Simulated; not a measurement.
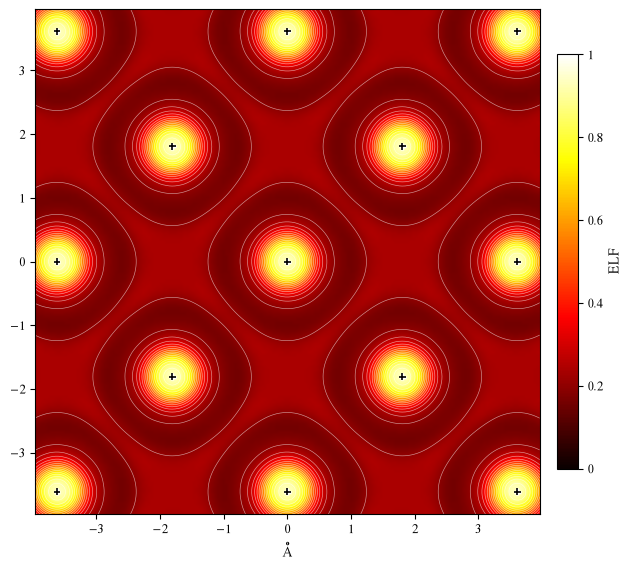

The ELF on a plane through atoms (crosses mark nuclei in the plane).

Computed with DFT PBEsol, scalar-relativistic, plane waves, PAW.

Candidates:
A. TiAl$_{3}$, a = 3.95 Å, b = 3.95 Å, c = 11.85 Å, α = 90.00°, β = 90.00°, γ = 90.00°. Space group Pm-3m; a cell that goes back to a database of computed crystals (as listed there, or changed since), not necessarily the ambient phase; computed without spin polarisation.
B. PIr$_{2}$, a = 5.36 Å, b = 5.36 Å, c = 5.36 Å, α = 90.00°, β = 90.00°, γ = 90.00°. Space group Fm-3m; changed on purpose from its base cell (volume × 0.91); computed pressure about 36 GPa in this cell; computed without spin polarisation.
C. Cu, a = 3.62 Å, b = 3.62 Å, c = 3.62 Å, α = 90.00°, β = 90.00°, γ = 90.00°. Space group Fm-3m; computed pressure about −6 GPa in this cell; computed without spin polarisation.

### Which system is this?

Candidate C: Cu on the (010) plane of the conventional cell, which holds Cu. Cu–Cu (2.56 Å): the ELF is about 0.20 at the midpoint (no localised pair shows between them).

Timing: 3 timed runs behind this (PBEsol single point) took 3.3 to 29 s of wall time each, on 1 to 2 threads of Arm Neoverse V2. Launch command of the longest: `dft run input.yaml --threads 2 --pin off --max-ram 5120MiB --backend cpu --events-out ev --progress --plain --runs-dir out`. The hosts were shared, so the times are rough. The program was a development build.
